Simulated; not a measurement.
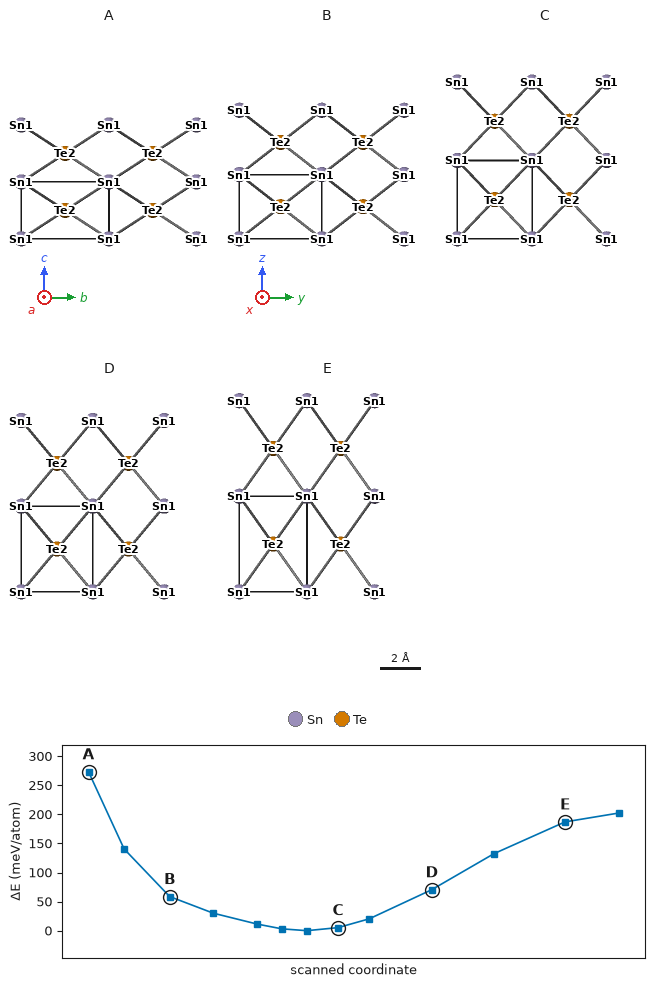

Frames of a one-coordinate scan of crystalline SnTe (Pm-3m). x, y and z are the Cartesian axes of the input. Style: ball-and-stick. Shown: the cell of the calculation, repeated 2 × 2 × 2 with one cell outlined, along the a axis.

Level of theory: DFT PBE+D3(BJ), scalar-relativistic, plane waves, PAW. Settings: plane-wave cutoff 420 eV; k-point mesh 18 × 18 × 18; occupations gaussian; smearing width 0.15 eV; no spin polarisation. Energies (free energies at the smearing named) are counted from the relaxed crystal.

Question: What is being scanned?

Answer: The ratio of the cell's length along z to its lengths across, counted as 1 for the reference, is changed at fixed volume (a tetragonal or Bain path), with the atoms kept at their fractional coordinates. In the frames the relative ratio is 0.65 (A), 0.78 (B), 1.05 (C), 1.20 (D), 1.414 (E). The lowest computed point lies at the relative ratio 1.00 (0.0 meV/atom). At the ends of the scan the energy is 273.2 meV/atom (0.65) and 202.3 meV/atom (1.50). The distortion takes the space group from Pm-3m to P4/mmm. At the relative ratio 1.50 the cell of the drawing goes a 3.826 → 3.342 Å, b 3.826 → 3.342 Å, c 3.826 → 5.013 Å.

Cost: 13 of the runs behind this (PBE+D3(BJ) single point; inputs of 2 atoms) took 13 to 48 s of wall time each (median 32 s), on one thread of Arm Neoverse V1. Launch command: `dft run input.yaml --threads 1 --pin off --max-ram 2560MiB --backend cpu --events-out ev --progress --plain --runs-dir out`. The hosts were shared with other jobs. The program was a development build.
